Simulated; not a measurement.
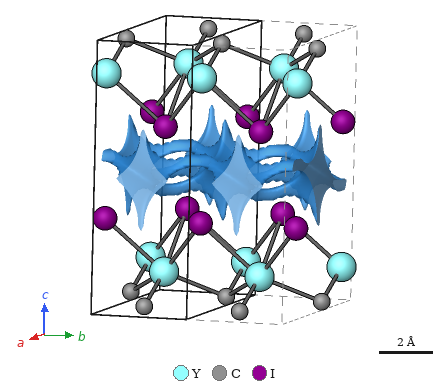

The blue surface encloses the points that the centre of a probe sphere of radius 0.15 Å can occupy in YCI (C2/m, No. 12), computed on a grid of about 0.15 Å (1×2×1 cells shown, view slightly off an axis; pale faces close the region where the box cuts it).

The atoms' radii are van der Waals radii (Alvarez): Y 2.75 Å, C 1.77 Å, I 2.04 Å.

Origin of the cell: the geometry relaxed with DFT PBE+D3(BJ), scalar-relativistic, plane waves, PAW.

```
Y C I
1.0
     7.20665    0.00000    0.00000
     0.00000    3.85989    0.00000
    -0.68267    0.00000   10.36023
Y C I
4 4 4
Direct
  0.64413 0.50000 0.13324
  0.85587 0.00000 0.86676
  0.14413 0.00000 0.13324
  0.35587 0.50000 0.86676
  0.92323 0.50000 0.03185
  0.57677 0.00000 0.96815
  0.42323 0.00000 0.03185
  0.07677 0.50000 0.96815
  0.67344 0.50000 0.66493
  0.82656 0.00000 0.33507
  0.17344 0.00000 0.66493
  0.32656 0.50000 0.33507
```

Do these regions connect?

Where they connect, they form a two-dimensional network in layers parallel to (001).

What share of the cell can the probe's centre reach?

About 3.7 % of the volume (11 Å³ of 288.2 Å³).

Give the largest included and the largest free sphere.

The largest sphere that fits anywhere has a diameter of 1.55 Å; the largest that can travel through the crystal, about 0.7 Å.

How does the connectivity change as the probe shrinks?

Below a radius of about 0.33 Å the space forms one-dimensional channels along [010]. Below a radius of about 0.30 Å the space forms a two-dimensional network in layers parallel to (001). These are grid estimates, good to about 0.05 Å.

Time and hardware: the PBE+D3(BJ) cell relaxation behind this (6 atoms in its input) needed 3.6 min on one thread (processor not recorded). The program was a development build.
